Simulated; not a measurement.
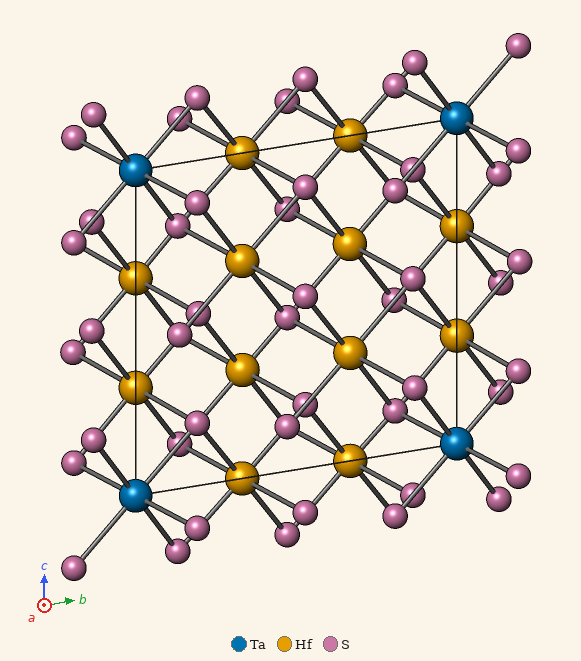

We look at a ball-and-stick model of the crystal along the a axis. The lines enclose the simulation cell; boundary atoms appear with their images. Some neighbours outside the box are added.

Cell parameters: a = 8.50 Å, b = 8.50 Å, c = 8.50 Å, α = 79.00°, β = 79.00°, γ = 79.00°.

Sticks join Hf–S up to 3.20 Å, S–Ta up to 3.58 Å (cut-off distances).

The composition is Hf₈TaS₁₈.

Describe the environment of the Hf atoms.

Answer. Six S in an octahedral arrangement at about 2.5 Å. Not all metal-metal contacts are counted.

What is the coordination of Ta?

Answer. Six S in an octahedral arrangement at about 2.5 Å. Not all metal-metal contacts are counted.

How do the bonded atoms link up through the crystal?

Answer. The bonds build Hf8TaS18 layers parallel to (111).

Source of the structure: a structure listed in the Materials Project, repeated into a supercell with a point defect put in. The atoms were relaxed in a fixed cell with DFT PBE+D3(BJ), scalar-relativistic, plane waves, PAW.

Timing: the PBE+D3(BJ) relaxation behind this (27 atoms in its input) took 89 s (wall time) on 4 threads of AMD EPYC 7R43 (Zen 3), with a peak memory of 2.4 GiB. The host was shared, and the program was a development build.
